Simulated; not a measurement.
## Ta: geometry relaxation (part 4 of 4)

Ta (slab, 24 atoms in the cell); DFT PBE, scalar-relativistic, plane waves, PAW, no spin polarisation; cutoff 420 eV, 2×10×1 k-mesh, Gaussian smearing of 0.1 eV. The structure derives from an entry of the Crystallography Open Database. The input holds or restrains some coordinates. It belongs to a series of runs on one base structure; here: flat (0 0 1) slab.

Geometry of the input (Å; fractional positions):
```
19.9127  0.0000  0.0000
0.0000  3.3188  0.0000
0.0000  0.0000  18.6376
Ta 0.0000  0.0000  0.0805
Ta 0.0833  0.5000  0.1695
Ta 0.1667  0.0000  0.0805
Ta 0.2500  0.5000  0.1695
Ta 0.3333  0.0000  0.0805
Ta 0.4167  0.5000  0.1695
Ta 0.5000  0.0000  0.0805
Ta 0.5833  0.5000  0.1695
Ta 0.6667  0.0000  0.0805
Ta 0.7500  0.5000  0.1695
Ta 0.8333  0.0000  0.0805
Ta 0.9167  0.5000  0.1695
Ta 0.0000  0.0000  0.2586
Ta 0.0833  0.5000  0.3476
Ta 0.1667  0.0000  0.2586
Ta 0.2500  0.5000  0.3476
Ta 0.3333  0.0000  0.2586
Ta 0.4167  0.5000  0.3476
Ta 0.5000  0.0000  0.2586
Ta 0.5833  0.5000  0.3476
Ta 0.6667  0.0000  0.2586
Ta 0.7500  0.5000  0.3476
Ta 0.8333  0.0000  0.2586
Ta 0.9167  0.5000  0.3476
```

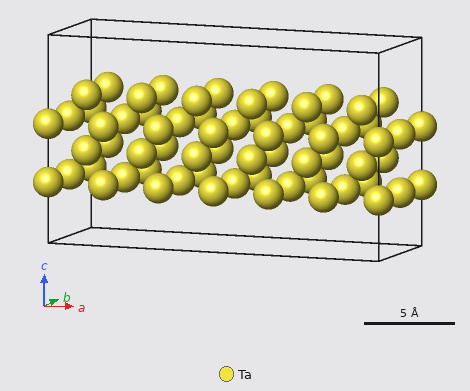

The geometry at step 5 of the log (spheres-only view of the 1 × 2 repeat of the cell, with the vacuum cut short, seen slightly off an axis).

Trajectory as extended XYZ, continued
```
24
Lattice="19.9127 0.0000 0.0000 0.0000 3.3188 0.0000 0.0000 0.0000 18.6376" Properties=species:S:1:pos:R:3:forces:R:3 step=4 energy=-238351.07174
Ta    0.0000    0.0000    1.5000    0.0000   0.0000   0.8191
Ta    1.6594    1.6594    3.1594    0.0000   0.0000  -0.7937
Ta    3.3188    0.0000    1.5000    0.0000   0.0000   0.8191
Ta    4.9782    1.6594    3.1594    0.0000   0.0000  -0.7937
Ta    6.6376    0.0000    1.5000    0.0000   0.0000   0.8191
Ta    8.2970    1.6594    3.1594    0.0000   0.0000  -0.7937
Ta    9.9564    0.0000    1.5000    0.0000   0.0000   0.8191
Ta   11.6158    1.6594    3.1594    0.0000   0.0000  -0.7937
Ta   13.2752    0.0000    1.5000    0.0000   0.0000   0.8191
Ta   14.9346    1.6594    3.1594    0.0000   0.0000  -0.7937
Ta   16.5939    0.0000    1.5000    0.0000   0.0000   0.8191
Ta   18.2533    1.6594    3.1594    0.0000   0.0000  -0.7937
Ta    0.0000    0.0000    4.8120    0.0000   0.0000   0.0006
Ta    1.6594    1.6594    6.3119    0.0000   0.0000  -0.0260
Ta    3.3188    0.0000    4.8120    0.0000   0.0000   0.0006
Ta    4.9782    1.6594    6.3119    0.0000   0.0000  -0.0260
Ta    6.6376    0.0000    4.8120    0.0000   0.0000   0.0006
Ta    8.2970    1.6594    6.3119    0.0000   0.0000  -0.0260
Ta    9.9564    0.0000    4.8120    0.0000   0.0000   0.0006
Ta   11.6158    1.6594    6.3119    0.0000   0.0000  -0.0260
Ta   13.2752    0.0000    4.8120    0.0000   0.0000   0.0006
Ta   14.9346    1.6594    6.3119    0.0000   0.0000  -0.0260
Ta   16.5939    0.0000    4.8120    0.0000   0.0000   0.0006
Ta   18.2533    1.6594    6.3119    0.0000   0.0000  -0.0260
24
Lattice="19.9127 0.0000 0.0000 0.0000 3.3188 0.0000 0.0000 0.0000 18.6376" Properties=species:S:1:pos:R:3:forces:R:3 step=5 energy=-238351.07218
Ta    0.0000    0.0000    1.5000    0.0000   0.0000   0.8135
Ta    1.6594    1.6594    3.1594    0.0000   0.0000  -0.8126
Ta    3.3188    0.0000    1.5000    0.0000   0.0000   0.8135
Ta    4.9782    1.6594    3.1594    0.0000   0.0000  -0.8126
Ta    6.6376    0.0000    1.5000    0.0000   0.0000   0.8135
Ta    8.2970    1.6594    3.1594    0.0000   0.0000  -0.8126
Ta    9.9564    0.0000    1.5000    0.0000   0.0000   0.8135
Ta   11.6158    1.6594    3.1594    0.0000   0.0000  -0.8126
Ta   13.2752    0.0000    1.5000    0.0000   0.0000   0.8135
Ta   14.9346    1.6594    3.1594    0.0000   0.0000  -0.8126
Ta   16.5939    0.0000    1.5000    0.0000   0.0000   0.8135
Ta   18.2533    1.6594    3.1594    0.0000   0.0000  -0.8126
Ta    0.0000    0.0000    4.8095    0.0000   0.0000   0.0012
Ta    1.6594    1.6594    6.3066    0.0000   0.0000  -0.0021
Ta    3.3188    0.0000    4.8095    0.0000   0.0000   0.0012
Ta    4.9782    1.6594    6.3066    0.0000   0.0000  -0.0021
Ta    6.6376    0.0000    4.8095    0.0000   0.0000   0.0012
Ta    8.2970    1.6594    6.3066    0.0000   0.0000  -0.0021
Ta    9.9564    0.0000    4.8095    0.0000   0.0000   0.0012
Ta   11.6158    1.6594    6.3066    0.0000   0.0000  -0.0021
Ta   13.2752    0.0000    4.8095    0.0000   0.0000   0.0012
Ta   14.9346    1.6594    6.3066    0.0000   0.0000  -0.0021
Ta   16.5939    0.0000    4.8095    0.0000   0.0000   0.0012
Ta   18.2533    1.6594    6.3066    0.0000   0.0000  -0.0021
```

Summary

| quantity | value |
| --- | --- |
| outcome | converged under the restraints of the input |
| electrons treated | 312 |
| free energy | −238351.0722 eV |
| Fermi energy | 4.370 eV |
| gap on the k-point mesh | none (metallic) |
| final volume | 1231.69 Å³ |
| largest force (length of the vector) at the end, held atoms and coordinates included | 0.813 eV/Å |
| hardware | 4 threads of Intel Xeon (Sapphire Rapids), 32 GiB of memory available, shared host |
| wall time | 5.7 min (CPU time 22 min) |
| peak memory | 4.9 GiB |

Notes

Warnings of the run: the density in the vacuum is higher than it should be, so vacuum levels may be off; the exchange-correlation potential is rough where the density is thin. Spin–orbit coupling is left out, which matters for Ta.
